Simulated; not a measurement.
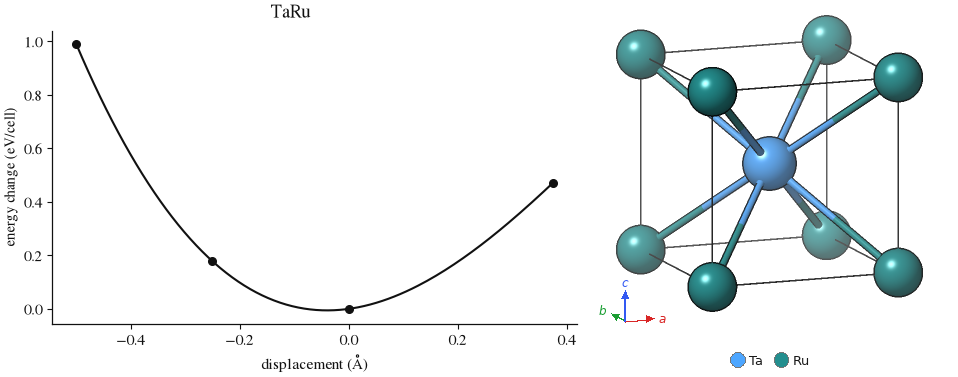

The picture above shows the energy change against displacement for TaRu, space group Pm-3m (No. 221). The cell is drawn beside the plot.

Structure:
```
CELL_PARAMETERS angstrom
3.13981 0.00000 0.00000
0.00000 3.13981 0.00000
0.00000 0.00000 3.13981
ATOMIC_POSITIONS crystal
Ta 0.50000 0.50000 0.50000
Ru 0.00000 0.00000 0.00000
```

Calculation: all atoms of one element of a crystal moved along a line, all else fixed, by plane-wave density functional theory with PAW datasets, free energies less that of the undisturbed cell, pressure positive in compression; scalar-relativistic. Level: PBEsol, no spin polarisation.

wave cutoff 420 eV; k mesh 20×20×20; occupations Gaussian; smearing width 0.15 eV; k shift (0, 0, 0) (mesh steps); start relaxed; moved element Ru; direction (−0.5774, −0.5774, −0.5774) (Cartesian unit vector).

From this curve and the settings, what does the calculation give for the force along the direction (sum over moved atoms) and pressure at the same points?

The force along the direction (sum over moved atoms) falls from 5.27 eV/Å at displacement −0.500 Å to −3.14 eV/Å at 0.375 Å, and changes sign near 0.00 Å. The pressure goes from 23.9 GPa at displacement −0.500 Å to 12.4 GPa at 0.375 Å, not monotonically, with a low of 0.1 GPa at 0.000 Å.

| displacement (Å) | force along the direction (sum over moved atoms) (eV/Å) | pressure (GPa) |
| --- | --- | --- |
| −0.500 | 5.27 | 23.9 |
| −0.250 | 1.64 | 5.1 |
| 0.000 | 0.00 | 0.1 |
| 0.375 | −3.14 | 12.4 |

Run times: 4 of the runs behind this (PBEsol single point; inputs of 2 atoms) took 6.8 to 63 s of wall time each, on one thread of Intel Xeon Platinum 8488C (Sapphire Rapids), where recorded. Some hosts were shared, and the program was a development build.
